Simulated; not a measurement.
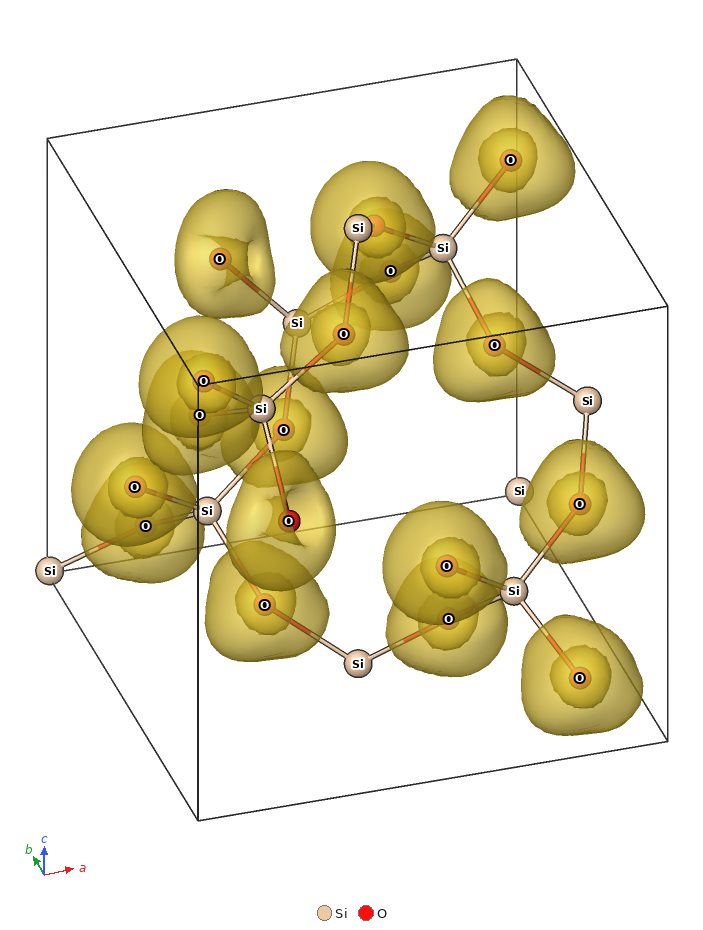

Figure. Si8O17 (cell with a defect). Isosurface of the electron localisation function at 0.75 (yellow), seen at an oblique angle. Core shells and regions of very low density are left out. Sticks mark near contacts.

Level of theory: DFT PBE, scalar-relativistic, plane waves, PAW.

In a PAW calculation such maps are meaningful between the atoms, not at the nuclei.

Question: Where are the electrons localised?

Answer: The surface consists of 16 regions on O in which the atom's valence shell and bonds are merged and one region wrapped around O (its valence shell), counted in one cell of 25 atoms. Any copies at cell faces, edges or corners count once.

Values along the shortest contacts:
O–O (1.50 Å): the ELF peaks at about 0.70 between the atoms. Si–O (1.61 Å): the ELF peaks at about 0.85 between the atoms (a short, strongly polar bond).

Question: Does the calculation make it a metal, or give it a gap?

Answer: It is gapped, with a Kohn–Sham gap of 4.3 eV on the k-point mesh, an upper bound to the gap of this method.

The PBE relaxation behind this (25 atoms in its input) needed 83 s of wall time on 8 threads of Arm Neoverse V1, with a peak memory of 0.95 GiB. Launch command: `dft run input.yaml --threads 8 --pin off --max-ram 16384MiB --backend cpu --events-out ev --progress --plain --runs-dir out`. The host was shared with other jobs. The program was a development build.
